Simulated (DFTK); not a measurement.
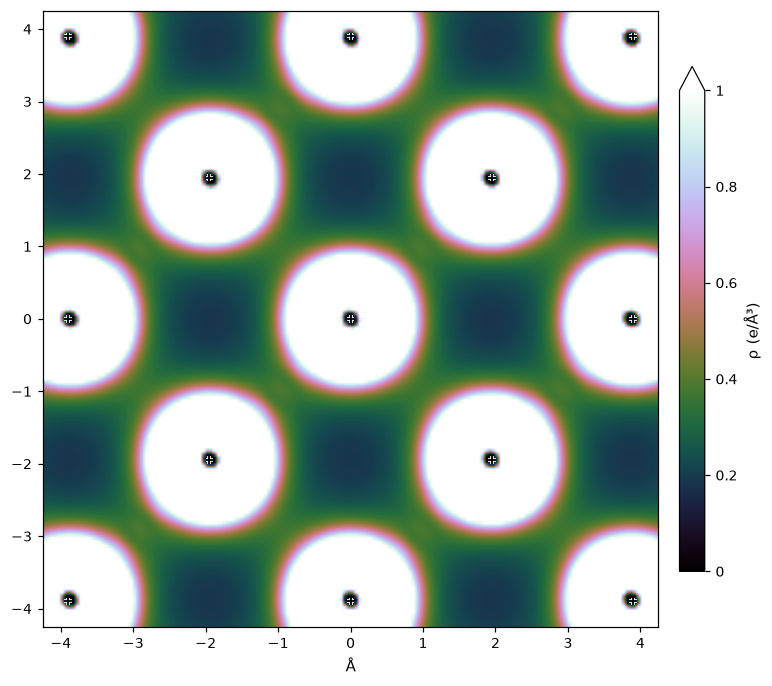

The valence pseudo-density on a plane through atoms (crosses mark nuclei in the plane).

Method: Kohn-Sham DFT of a periodic cell, PBE, dojo.nc.sr.PBE.v0_4_1.standard.upf in DFTK 0.8.2.

Candidates:
A. Si2W, a = 3.21 Å, b = 3.21 Å, c = 7.83 Å, α = 90.00°, β = 90.00°, γ = 90.00°. Space group I4/mmm; computed pressure about 3 GPa in this cell.
B. Tc, a = 3.90 Å, b = 3.90 Å, c = 3.90 Å, α = 90.00°, β = 90.00°, γ = 90.00°. Space group Fm-3m; computed pressure about −6 GPa in this cell.
C. HfTe2, a = 3.99 Å, b = 3.99 Å, c = 7.03 Å, α = 90.00°, β = 90.00°, γ = 120.00°. Space group P-3m1; a structure from a database of computed crystals, not necessarily the ambient phase.

### Which system is this?

Candidate B: Tc on the (010) plane of the conventional cell, which holds Tc. Tc–Tc (2.76 Å): ρ at the midpoint is about 0.39 e/Å³.

Time and hardware: 3 timed runs behind this (PBE single point) took 77 s to 9.4 min of wall time each, on one thread of Intel Xeon 6975P-C (Granite Rapids) or Intel Xeon Platinum 8488C (Sapphire Rapids). The hosts were shared with other jobs, which can slow a run.
